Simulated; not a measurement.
Here is a crystal structure:

```xyz
6
Lattice="4.4500 0.0000 0.0000 -2.2250 3.8538 0.0000 0.0000 0.0000 14.1384" Properties=species:S:1:pos:R:3 pbc="T T T"
Al    0.0000    2.5692   12.1981
Al    0.0000    0.0000   11.3659
Al    0.0000    0.0000    2.7725
Al    2.2250    1.2846    1.9403
Al    2.2250    1.2846    7.4853
Al    0.0000    2.5692    6.6531
```

What would you see if this were drawn?

The element is aluminium. The structure has R-3m (No. 166) symmetry and a rhombohedral (trigonal R) lattice. The cell holds six atoms. Al is coordinated by three Al in a trigonal pyramidal arrangement at 2.70 Å. The contacts within bonding distance build Al layers parallel to (001).

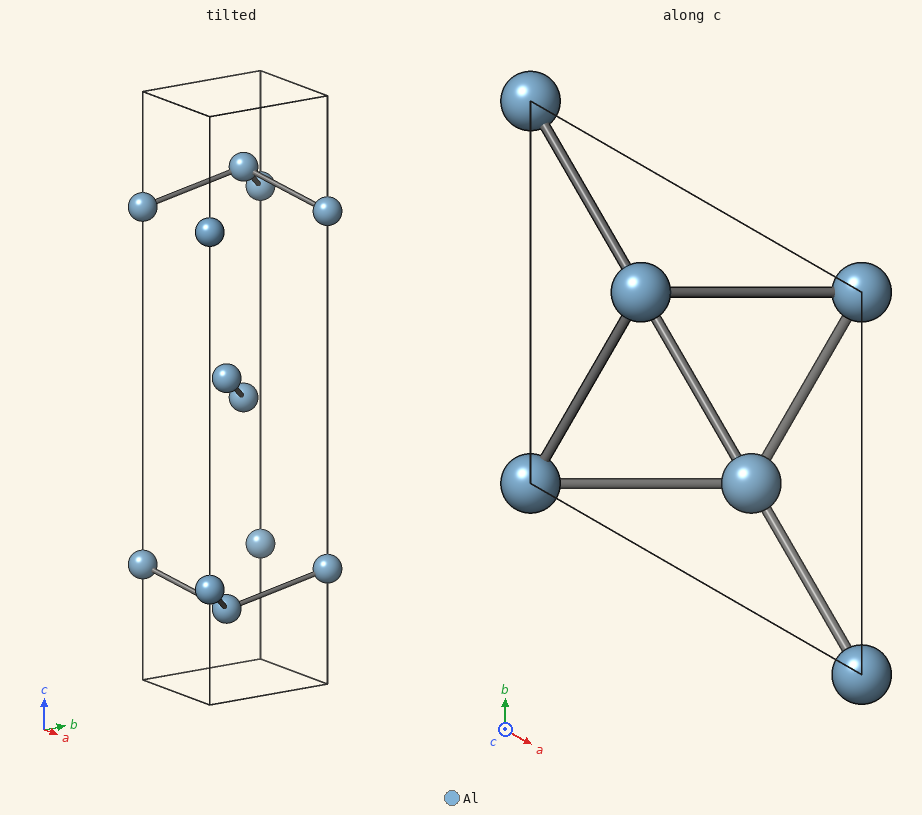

The image is a ball-and-stick drawing of a crystal, viewed slightly off an axis and along the c axis. The conventional unit cell is outlined; an atom on or near a face, edge or corner is repeated at each equivalent position. Colours: aluminium light blue.

Starting structure: a structure based on an entry of the Materials Project. Earlier steps of the study may have refined or changed the cell and positions. It was run through an electronic-structure code as a DFT input.

Time and hardware: the r2SCAN single point behind this (2 atoms in its input) took 1.8 s on 2 threads of Intel Xeon Platinum 8581C (Emerald Rapids), with a peak memory of 0.64 GiB. Command: `dft run input.yaml --threads 2 --pin off --max-ram 5120MiB --backend cpu --events-out ev --progress --plain --runs-dir out`. The host was shared, and the program was a development build.
